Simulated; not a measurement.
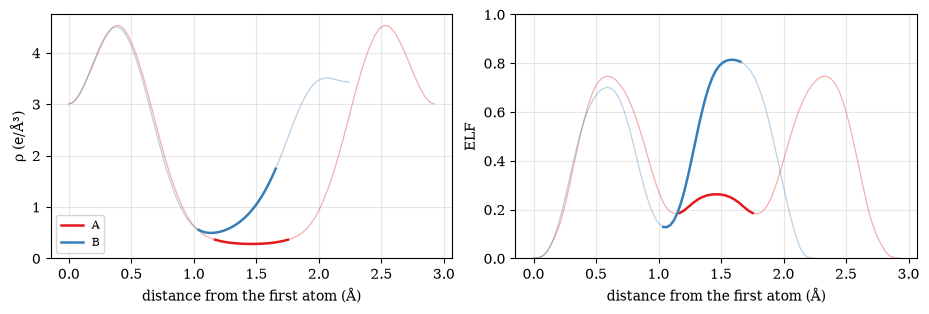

Figure 1: TaN. Valence charge density (pseudo) and ELF along straight lines between neighbouring atoms. Thin, pale parts lie inside the atomic spheres.

Space group P6₃/mmc; a cell that goes back to a database of computed crystals (as listed there, or changed since), not necessarily the ambient phase; computed pressure about −6 GPa in this cell.

Level of theory: DFT, r2SCAN, PAW with the program's default frozen-core files, scalar-relativistic.

The density is the valence pseudo-density of a PAW calculation; it isn't the true density close to the nuclei.

```cif
data_structure
_symmetry_space_group_name_H-M 'P 1'
_symmetry_Int_Tables_number 1
_cell_length_a 2.9218
_cell_length_b 2.9218
_cell_length_c 5.9165
_cell_angle_alpha 90.000
_cell_angle_beta 90.000
_cell_angle_gamma 120.000
_cell_volume 43.74
loop_
_atom_site_label
_atom_site_type_symbol
_atom_site_fract_x
_atom_site_fract_y
_atom_site_fract_z
_atom_site_occupancy
Ta1 Ta 0.00000 0.00000 0.00000 1
Ta2 Ta 0.00000 0.00000 0.50000 1
N1 N 0.66667 0.33333 0.75000 1
N2 N 0.33333 0.66667 0.25000 1
```

**Which curve belongs to which contact (Ta–N and Ta–Ta)? The first atom named is at distance zero.**

Curve A: Ta–Ta (2.92 Å): ρ at the midpoint is about 0.28 e/Å³; the ELF is about 0.25 at the midpoint (no shared electron pair shows on this line). Curve B: Ta–N (2.24 Å): the density is about 0.5 e/Å³ at the midpoint; the ELF peaks at about 0.80 in the valence shell of N, 0.6 Å from its nucleus, and is about 0.15 at the midpoint (no localised pair shows between them).

Cost: the run behind this (4 atoms in its input) took 38 s of wall time on one thread (processor not recorded). Launch command: `dft run input.yaml --threads 1 --pin off --max-ram 4096MiB --backend cpu --events-out ev --progress --plain --runs-dir out`. The program was a development build.
